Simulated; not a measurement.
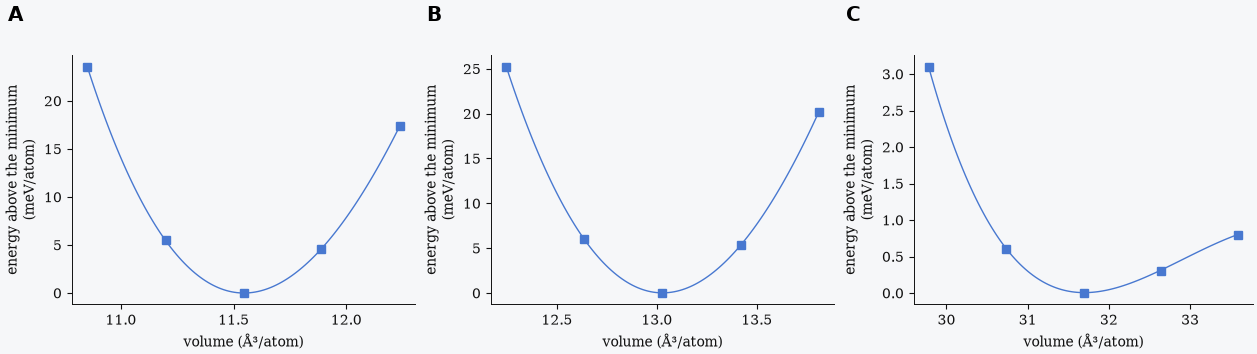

Each panel shows the energy above the minimum against volume for one of these solids: Bi₂Se₃, R-3m (No. 166); InGa₂N₃, Cmc2_1 (No. 36); ZrO₂, P4_2/nmc (No. 137).

Computed with an electronic-structure code: third-order Birch-Murnaghan fit to density functional energies at scaled volumes of the given relaxed cell, shape and atoms relaxed at each volume; energies count from the fitted minimum; plane waves with PAW datasets, Γ-centred k mesh. Level: PBE, no spin polarisation.

### Match the panels to the solids.

A is ZrO₂ (energy above the minimum from 0.0 meV/atom to 23.5 meV/atom, V0 11.55 Å³/atom, B0 155 GPa); B is InGa₂N₃ (energy above the minimum from 0.0 meV/atom to 25.2 meV/atom, V0 13.03 Å³/atom, B0 154 GPa); C is Bi₂Se₃ (energy above the minimum from 0.0 meV/atom to 3.1 meV/atom, V0 31.7 Å³/atom, B0 4.95 GPa).

For Bi₂Se₃, limits of the calculation: a crossing between the sampled k points may be missed; coarse k mesh; pressure derivative unusual; weakly bound, no dispersion correction.

For InGa₂N₃, limits of the calculation: a crossing between the sampled k points may be missed.

Timing: 15 of the runs behind this (inputs of 5 to 12 atoms) took 12 s to 2.4 min of wall time each (median 38 s), on 1 to 2 threads of various AMD EPYC, Arm Neoverse and Intel Xeon processors. The hosts were shared, so the times are rough. The program was a development build.
